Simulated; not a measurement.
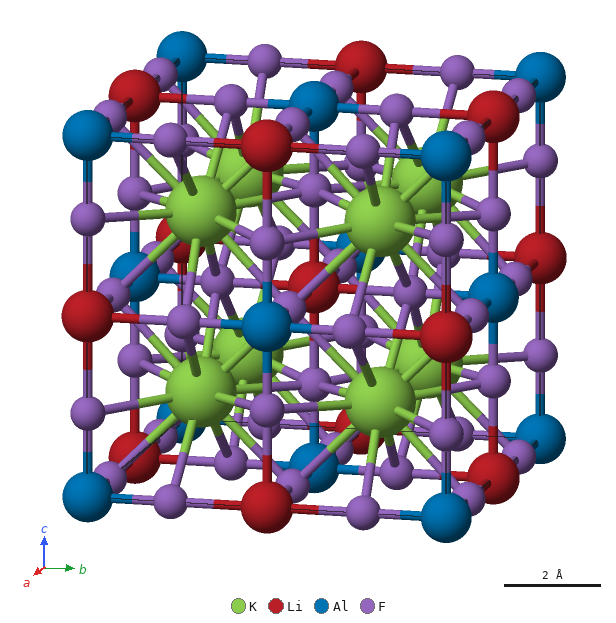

Ball-and-stick drawing of the structure, looking slightly off an axis. The frame is the conventional unit cell; atoms at its boundary are shown with their periodic copies. Cell: a = 7.78 Å, b = 7.78 Å, c = 7.78 Å, α = 90.00°, β = 90.00°, γ = 90.00°.

The model is a measured structure from the Crystallography Open Database, scaled to 97.8 % of the listed volume; its atoms and cell weren't optimised. A calculation with the program used it as input.

### Summary of the structure:

The structure is one of K₂LiAlF₆. It belongs to space group Fm-3m (No. 225) and has a face-centred cubic lattice. Among the common structure types it is double perovskite (elpasolite, K₂NaAlF₆ type). There are 40 atoms in the cell: 8 K, 4 Li, 4 Al, 24 F. Each K atom is coordinated by twelve F in a cuboctahedral arrangement at about 2.8 Å. Each Li has six F in an octahedral arrangement at about 2.1 Å. Each Al has six F in an octahedral arrangement at about 1.8 Å. F is coordinated by four K, one Li and one Al in a distorted octahedral arrangement (about 2.8 Å to K, 2.1 Å to Li, 1.8 Å to Al). With all bonds counted the structure is a three-dimensional framework. Leaving out the bonds to K and Li, what remains is separate AlF6 groups.

The numbers come from DFT, PAW plane waves, PBE, using a kinetic-energy cutoff of 420 eV, k-points about 0.23 Å⁻¹ apart, Gaussian smearing of 0.049 eV, no spin polarisation.

### Is the electronic structure metallic or gapped?

An insulator at this level, with a gap of 8.06 eV on the k-mesh.

### Predict the Bader charges.

K +0.88 e; Li +0.92 e; Al +2.60 e; F -0.88 e.

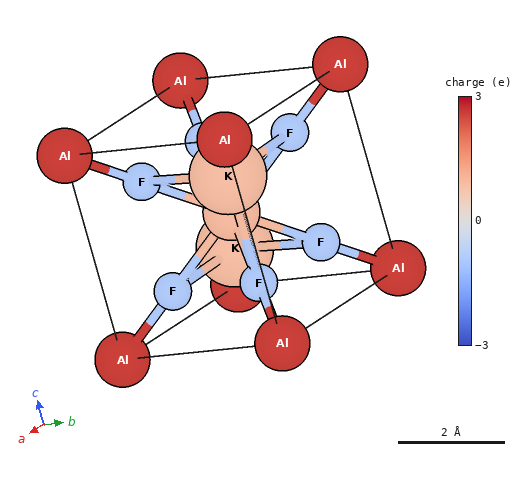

The atoms coloured by those charges. The run's cell of 10 atoms is drawn, so axes and origin can differ from the first picture.

### Has the structure come to rest?

No. The largest force is 0.65 eV/Å, on F. The pressure is 6.4 GPa, so the cell would expand.

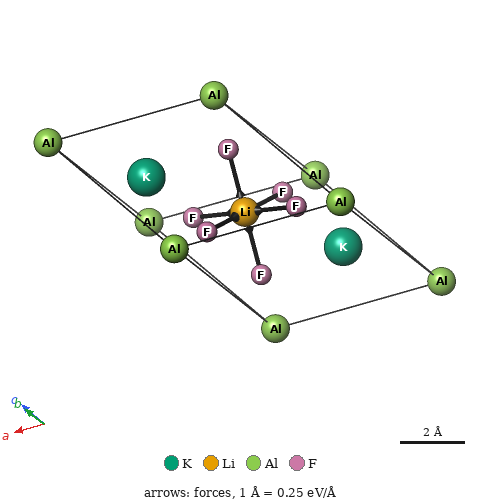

The forces as arrows. The run's cell of 10 atoms is drawn, so axes and origin can differ from the first picture.

Cost: the run behind this (10 atoms in its input) needed 38 s of wall time on one thread (processor not recorded). The program was a development build.
